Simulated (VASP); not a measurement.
System: BaTiO$_{3}$, space group R3m (No. 160), 5 atoms in the primitive cell; a = 5.655 Å, c = 6.955 Å (hexagonal axes). Starting point: LDA, VASP PAW LDA potentials, release 64 (Ba_sv_GW, Ti_sv_GW, O_GW), no spin polarisation, no spin-orbit coupling, 4×4×4 k mesh, 500 eV cutoff, Gaussian smearing of 0.01 eV (VASP 6.6.1). Many-body step: G0W0 with GW iterations 1, cutoff of the response function 150 eV, frequency points 50 and empty bands 267.

In LDA the smallest gap over these k points is 2.34 eV, with direct gaps of 2.70 eV at Γ, 3.30 eV at L and 4.35 eV at Z.

> What does G0W0 give?

Over the k points that were corrected, the smallest gap goes from 2.34 eV in LDA (Z to Γ) to 4.25 eV in G0W0 (Z to Γ), a change of +1.91 eV (+81 %). Counted from the valence top, the lowest empty level moves by +1.91 eV at Γ, +1.94 eV at L and +2.03 eV at Z; over the 13 points that were corrected the shifts run from +1.91 to +2.03 eV: a spread of 0.12 eV on a mean of 1.96 eV, so one scissor shift describes this level well. The quasiparticle weight (renormalisation factor) lies between 0.70 and 0.74 for the top filled and first empty levels.

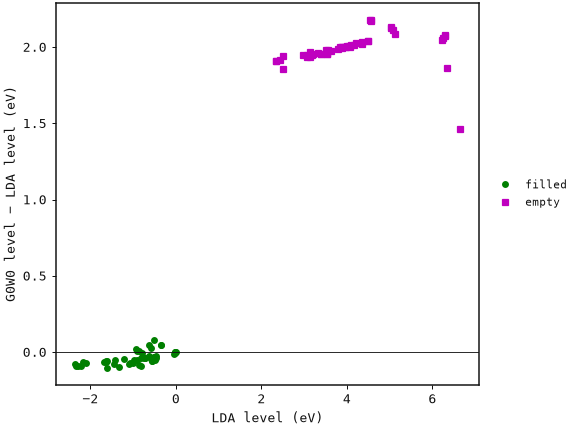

Change of each level from LDA to G0W0 against its LDA energy, both sets counted from their own valence top.

| k point | LDA direct gap (eV) | G0W0 direct gap (eV) |
| --- | --- | --- |
| Γ | 2.70 | 4.56 |
| L | 3.30 | 5.25 |
| Z | 4.35 | 6.38 |

Bands, screening cutoff and mesh are small and nothing is extrapolated, so the quasiparticle values aren't converged.

Timing: the VASP run behind this (5 atoms in its input) took 12 min (wall time) on 4 MPI ranks of Intel Xeon Platinum 8488C (Sapphire Rapids). Command: `mpirun -np 4 vasp_std > vasp.out`. The host was shared with other jobs.
